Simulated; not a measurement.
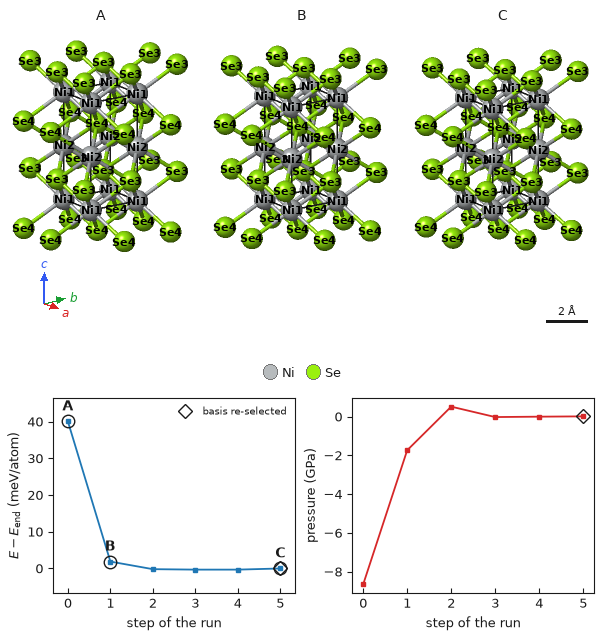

Frames of a relaxation of crystalline NiSe (built on the NiSe-type type), marked on the history of the run. The picture is a ball-and-stick view of the cell of the calculation, seen slightly off an axis.

Computed with DFT PBEsol, scalar-relativistic, plane waves, PAW.

Input
```yaml
crystal:
  lattice:
    - [3.6880176548, 0.0, 0.0]
    - [-1.8440088274, 3.1939169786, 0.0]
    - [0.0, 0.0, 5.3952851131]
  atoms:
    - { symbol: Ni, position: [0.0, 0.0, 0.0], spin: 2.0 }
    - { symbol: Ni, position: [0.0, 0.0, 0.5], spin: 2.0 }
    - { symbol: Se, position: [0.3333333333, 0.6666666667, 0.25] }
    - { symbol: Se, position: [0.6666666667, 0.3333333333, 0.75] }
basis:
  ecutwfc: 420
  ecutrho_ratio: 4
kpoints:
  mp_grid: { grid: [10, 10, 6] }
hamiltonian:
  xc: pbesol
scf:
  occupations: { method: gaussian, width: 0.05 }
output:
  forces: true
  stress: true
  eigenvalues: true
  populations: true
magnetization:
  spin_polarized: true
relax:
  f_tol: 0.01
  max_steps: 60
  cell: { stress_tol: 0.04 }
```

Command:
```bash
dft run input.yaml --threads 4 --pin off --max-ram 7168MiB --backend cpu --events-out ev --progress --plain --runs-dir out
```

What happens along the run?

Answer. The energy falls by 40.1 meV per atom in 4 accepted moves (5 points after the start). All forces vanish by symmetry, so only the cell relaxes. The pressure goes from −8.66 to 0.02 GPa. The SCF was repeated once at an unchanged geometry on a basis and grid sized afresh for the cell, which shifted the energy by 0.3 meV per atom at most. No atom moves by more than 0.005 Å relative to the cell. The volume changes by −7.4 %, with a = b 3.688 → 3.648 Å (−1.1 %), c 5.395 → 5.104 Å (−5.4 %). Some distances before and after: Ni1–Se3 2.521 → 2.463 Å. Among the angles between lasting bonds that change: Ni1–Se3–Ni2 64.7° → 62.4°. The space group stays P6_3/mmc (No. 194). The program noted that the starting moments weren't kept. Cost: 32 s on 4 threads of Arm Neoverse V2 (shared host), peak memory 0.56 GiB. From step 0 to 1: volume −6.2 %, energy −38.2 meV per atom. From step 1 to 5: volume −1.3 %, energy −1.9 meV per atom.

| step | E − E(0), meV/atom | pressure, GPa | volume, Å³/atom | note |
| --- | --- | --- | --- | --- |
| 0 | 0.00 | -8.66 | 15.888 |  |
| 1 | -38.18 | -1.73 | 14.907 |  |
| 2 | -40.25 | 0.52 | 14.652 |  |
| 3 | -40.37 | -0.02 | 14.710 |  |
| 4 | -40.37 | 0.00 | 14.708 |  |
| 5 | -40.06 | 0.02 | 14.708 | same geometry, new basis |
